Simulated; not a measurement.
System: SrZrO₃, space group Pm-3m (No. 221).

Structure:
```xyz
5
Lattice="4.1299 0.0000 0.0000 0.0000 4.1299 0.0000 0.0000 0.0000 4.1299" Properties=species:S:1:pos:R:3 pbc="T T T"
Sr    2.0650    2.0650    2.0650
Zr    0.0000    0.0000    0.0000
O     0.0000    2.0650    0.0000
O     0.0000    0.0000    2.0650
O     2.0650    0.0000    0.0000
```

How it was computed, with an electronic-structure code: perturbation theory at the zone centre of a relaxed insulator, optical modes (intensities summed over a level), dielectric tensors and Born charges, a negative frequency is imaginary, spin-unpolarised plane waves. Level: PBEsol.

- periodic directions: 3
- potentials: PAW
- wave cutoff: 420 eV
- k mesh: 6×6×6

Describe the result: the infrared spectrum of the zone-centre phonons.

Three modes are imaginary, the softest at 85.4i cm⁻¹, so the structure is dynamically unstable. The strongest infrared line is at 566.5 cm⁻¹, followed by 191.4 (47 % of it).

```json
{"frequency (cm⁻¹)": "-85.4", "degeneracy": "3", "infrared ((debye/Å)²/amu)": "48.2"}
{"frequency (cm⁻¹)": "87.3", "degeneracy": "3", "infrared ((debye/Å)²/amu)": "0"}
{"frequency (cm⁻¹)": "191.4", "degeneracy": "3", "infrared ((debye/Å)²/amu)": "37.4"}
{"frequency (cm⁻¹)": "566.5", "degeneracy": "3", "infrared ((debye/Å)²/amu)": "78.7"}
```

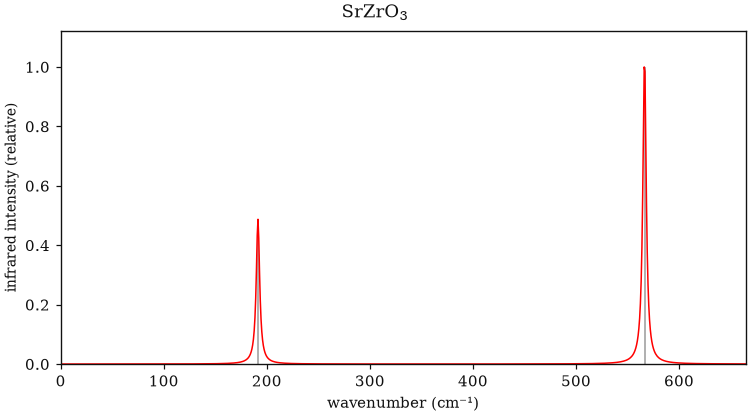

Lines are broadened by Lorentzians of 4 cm⁻¹ full width; the spectrum is scaled to its strongest line. These are zero-field (TO) frequencies; inactive modes don't show. Modes with imaginary frequency are left out of the spectrum.

Run time: the PBEsol phonon run behind this took 28 s on 4 threads of Arm Neoverse V2, with a peak memory of 0.87 GiB. Launch command: `dft run input.yaml --threads 4 --pin off --max-ram 6451MiB --backend cpu --events-out ev --progress --plain --runs-dir out`. The host was shared with other jobs. The program was a development build.
